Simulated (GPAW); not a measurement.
System: TiSe₂ (space group P-3m1).

Method: PAW DFT in plane waves, on a grid or in atomic orbitals, no spin polarisation; energies at scaled volumes of the given cell, shape and fractions fixed, counted from the fit's minimum, third-order Birch-Murnaghan fit (GPAW 26.7.0). All runs: no spin polarisation.

occupations Fermi–Dirac; smearing width 0.05 eV; wave cutoff 600 eV.

Settings that differ: C09-vdW: k mesh 6×6×3, potentials GPAW-PAW-data-sets-(gpaw-data-1.2.1); PBEsol: k mesh 9×9×5, potentials PAW-data-sets-made-by gpaw-setup-for-the-functional.

What does the calculation give for the energy against volume, with one curve for each functional? The cases: C09-vdW; PBEsol.

The fitted equilibrium volumes, smallest first, are PBEsol 21.144, C09-vdW 21.332 Å³/atom. The fitted bulk moduli, smallest first, are C09-vdW 87.5, PBEsol 88.2 GPa.

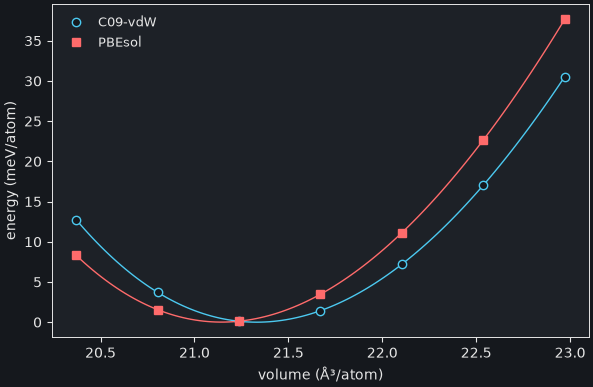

Note: shape and atomic fractions are frozen while scaling, which makes layered, chain and framework solids too stiff.

Wall time of the runs with 3 atoms in the input: C09-vdW equation of state, 98 s on one thread of AMD EPYC 7B13 (Zen 3); PBEsol equation of state, 2.5 min on 4 MPI ranks of Arm Neoverse N1. This isn't a like-for-like benchmark. The hosts were shared with other jobs, which can slow a run.
